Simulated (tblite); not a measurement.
# Single-point calculation, with input and output: ZnO

The run: single-point calculation of ZnO (P6₃mc, 4 atoms in the cell). Method and program: with the settings of its input (tblite 0.8.0).

The structure derives from an entry of the Crystallography Open Database. The geometry comes from this level: r2SCAN. It belongs to a series of runs on one base structure; here: temperature = 0.1.

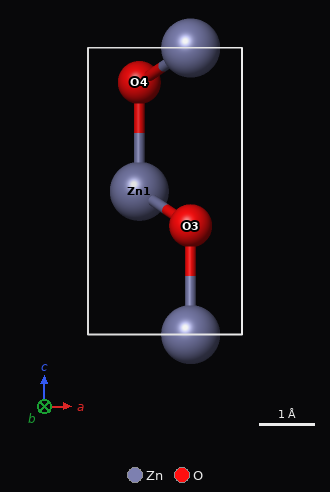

*The structure (ball-and-stick view of the cell of the calculation, along the b axis; atoms are numbered from 1 in the order of the input).*

Near neighbours in the crystal (not all of them lie inside the picture): Zn has 4 O at 1.97 to 1.98 Å; O has 4 Zn at 1.97 to 1.98 Å.

## Input
```python
import json
from ase import Atoms
from ase.build import make_supercell
from ase.units import Bohr, GPa, Hartree
from tblite.interface import Calculator

atoms = Atoms(['Zn', 'Zn', 'O', 'O'],
              cell=[[3.23535221, 0.0, 0.0], [-1.61767611, 2.8018972, 0.0], [0.0, 0.0, 5.21091312]],
              scaled_positions=[[0.333333333, 0.666666667, 0.499655108], [0.666666667, 0.333333333, -0.000344892], [0.666666667, 0.333333333, 0.379354892], [0.333333333, 0.666666667, 0.879354892]],
              pbc=True)
cluster = make_supercell(atoms, [[3, 0, 0], [0, 3, 0], [0, 0, 2]])
calc = Calculator('GFN1-xTB', cluster.numbers, cluster.positions / Bohr, lattice=cluster.cell[:] / Bohr, periodic=cluster.pbc)
calc.set('temperature', 0.1 / Hartree)
calc.set('max-iter', 150)
res = calc.singlepoint()
levels = res.get('orbital-energies') * Hartree
nv = round(res.get('orbital-occupations').sum() / 2)
cells = len(cluster) // len(atoms)
out = {'energy_per_cell': res.get('energy') * Hartree / cells, 'homo': levels[nv - 1], 'lumo': levels[nv],
       'stress': (-res.get('virial') * Hartree / cluster.get_volume() / GPa).tolist(), 'charges': res.get('charges')[:len(atoms)].tolist(), 'electrons': 2 * nv / cells}
json.dump(out, open('results.json', 'w'))
for key, value in out.items():
    print(key, value)
```

Run on 1 thread of Arm Neoverse V1, 24 GiB of memory available, shared host.

Run as:
```bash
python run.py
```

## Output
```
------------------------------------------------------------
  cycle        total energy    energy error   density error
------------------------------------------------------------
      1     -166.8186410664  -1.6653926E+02   1.2593413E+00
      2     -186.1171963145  -1.9298555E+01   5.7636979E-01
      3     -193.7174746231  -7.6002783E+00   4.1593113E-01
      4     -194.7777829825  -1.0603084E+00   1.8355456E-01
      5     -195.8751211138  -1.0973381E+00   1.7976141E-03
      6     -195.8745145728   6.0654098E-04   4.5763545E-03
      7     -195.8747269500  -2.1237720E-04   4.0801157E-03
      8     -195.8749295239  -2.0257390E-04   3.1508242E-03
      9     -195.8752373560  -3.0783207E-04   1.7942733E-04
     10     -195.8752373230   3.2999054E-08   7.5428609E-05
     11     -195.8752373891  -6.6069219E-08   1.4417122E-05
------------------------------------------------------------

 total:                                   2.731 sec
energy_per_cell -296.1131498449081
homo -19.548324357266726
lumo -19.527917650755516
stress [[21.787583116914092, -0.00391281427000061, 1.511968951898212e-05], [-0.0039128142700005876, 21.783065018334188, -8.729357278595849e-06], [1.5119689518980661e-05, -8.729357278547775e-06, 19.901611247159384]]
charges [0.4142803511741229, 0.4142805247885921, -0.41427236757938024, -0.4143062039374328]
electrons 16.0
```

## Key numbers

```tsv
quantity	value
outcome	converged
space group (tolerance 0.01 Å)	P6₃mc (186)
electrons treated	16
total energy	−296.1131 eV
band gap	0.02 eV
pressure	21.16 GPa
wall time	3.4 s
peak memory	0.1 GiB
```

## Remarks

Settings noted for this run: temperature = 0.1.
